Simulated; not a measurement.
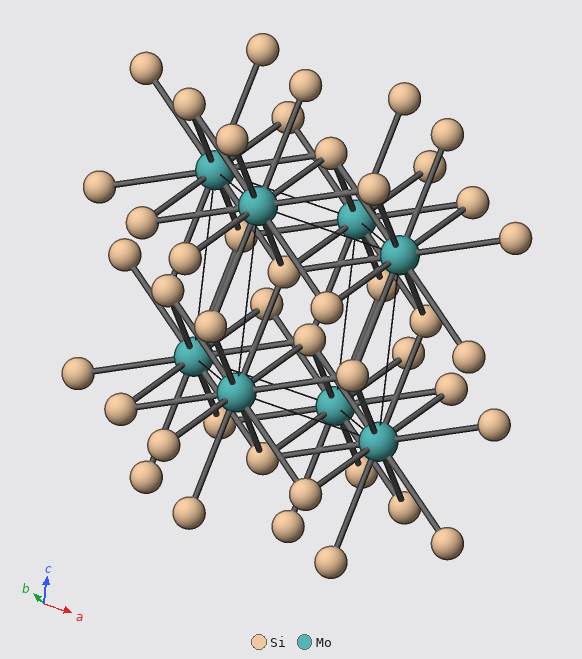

The figure gives a ball-and-stick picture of the atoms, viewed slightly off an axis. The cell (the run's own, in a reduced setting) is drawn as a box. A few atoms beyond the faces are included.

```
CELL_PARAMETERS angstrom
3.21685 0.00000 0.00000
0.00000 3.21685 0.00000
-1.60842 -1.60842 3.93651
ATOMIC_POSITIONS crystal
Si 0.33510 0.33510 0.67020
Si 0.66490 0.66490 0.32980
Mo 0.00000 0.00000 0.00000
```

All computed values are from DFT r2SCAN, scalar-relativistic, plane waves, PAW. Settings: a cutoff energy of 500 eV, k-points about 0.15 Å⁻¹ apart, Gaussian smearing of 0.1 eV, no spin polarisation.

Q: What net charge does each kind of atom have (Bader)?

A: Si -0.09 e; Mo +0.18 e. Little charge moves, as in a metallic or covalent solid.

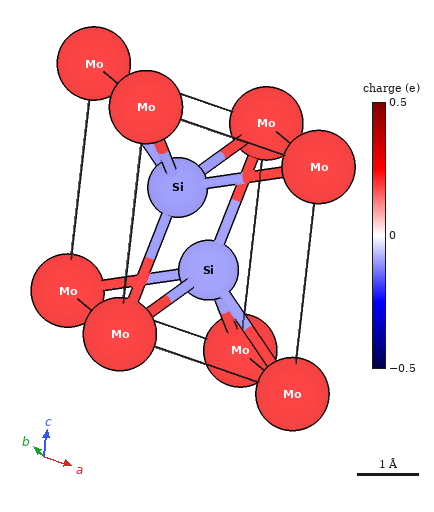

The atoms coloured by those charges.

Starting structure: a structure as deposited in the Crystallography Open Database. Earlier steps of the study may have refined or changed the cell and positions. A calculation with the program used it as input.

The r2SCAN single point behind this (3 atoms in its input) took 1.8 min on one thread of Intel Xeon Platinum 8488C (Sapphire Rapids), with a peak memory of 1.2 GiB. Command: `dft run input.yaml --threads 1 --pin off --max-ram 2560MiB --backend cpu --events-out ev --progress --plain --runs-dir out`. The host was shared with other jobs. The program was a development build.
